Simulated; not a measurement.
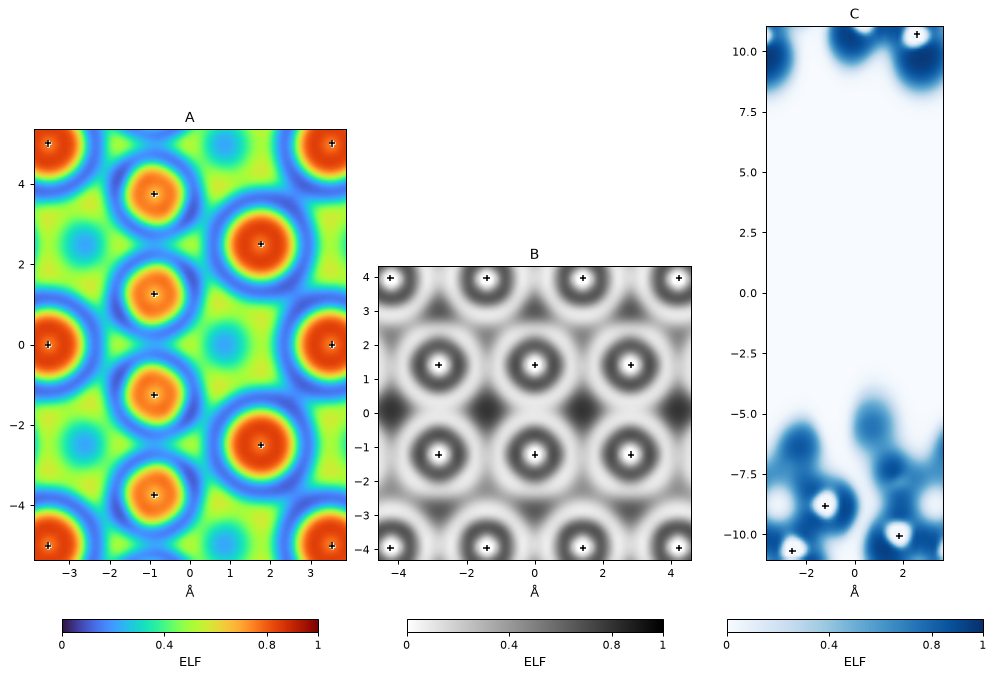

The electron localisation function of 3 systems, each on a plane through atoms (crosses mark nuclei in the plane).

Level of theory: DFT r2SCAN, scalar-relativistic, plane waves, PAW.

System 1: HfV2, the (110) plane of the conventional cell. Space group Fd-3m; changed on purpose from its base cell (volume × 0.88); computed pressure about 16 GPa in this cell; the program warned that a starting moment wasn't kept; spin-polarised, but the moments vanished.

```xyz
24
Lattice="7.0748 0.0000 0.0000 0.0000 7.0748 0.0000 0.0000 0.0000 7.0748" Properties=species:S:1:pos:R:3 pbc="T T T"
Hf    3.5374    0.0000    0.0000
Hf    0.0000    3.5374    0.0000
Hf    0.0000    0.0000    3.5374
Hf    3.5374    3.5374    3.5374
Hf    5.3061    1.7687    1.7687
Hf    1.7687    5.3061    1.7687
Hf    1.7687    1.7687    5.3061
Hf    5.3061    5.3061    5.3061
V     0.8843    0.8843    0.8843
V     4.4217    4.4217    0.8843
V     4.4217    0.8843    4.4217
V     0.8843    4.4217    4.4217
V     0.8843    2.6530    2.6530
V     4.4217    6.1904    2.6530
V     4.4217    2.6530    6.1904
V     0.8843    6.1904    6.1904
V     2.6530    2.6530    0.8843
V     6.1904    6.1904    0.8843
V     6.1904    2.6530    4.4217
V     2.6530    6.1904    4.4217
V     2.6530    0.8843    2.6530
V     6.1904    4.4217    2.6530
V     6.1904    0.8843    6.1904
V     2.6530    4.4217    6.1904
```

System 2: P, the (11̄0) plane of the conventional cell. Space group Pm; a structure from a database of computed crystals, not necessarily the ambient phase; changed on purpose from its base cell (strain +0.050 along x and y, +0.050 along z, atoms carried along); not relaxed (largest force 1.3 eV/Å); computed pressure about −2 GPa in this cell.

System 3: Ti, the (010) plane of the conventional cell. Space group Amm2; a structure from a database of computed crystals, not necessarily the ambient phase; changed on purpose from its base cell (atom 1 (Ti) moved by (+0.000, -0.100) A along x and y); not relaxed (largest force 0.3 eV/Å); computed without spin polarisation.

Question: Which map belongs to which system?

Answer: Panel A is system 1, HfV2: the plane holds Hf and V. V–V (2.50 Å): the ELF is about 0.20 at the midpoint (no localised pair shows between them). Panel B is system 3, Ti: the plane holds Ti. Ti–Ti (2.64 Å): the ELF is about 0.10 at the midpoint: no localised pair shows between them. Panel C is system 2, P: the plane holds P. P–P (2.31 Å): the ELF peaks at about 0.90 between the atoms; localised, covalent bonding.

Cost: 3 timed runs behind this (r2SCAN single point; inputs of 3 to 10 atoms) took 21 s to 3.2 min of wall time each, on 2 threads of virtual AMD Turin (Zen 5). Launch command: `dft run input.yaml --threads 2 --pin off --max-ram 5120MiB --backend cpu --events-out ev --progress --plain --runs-dir out`. The hosts were shared, so the times are rough. The program was a development build.
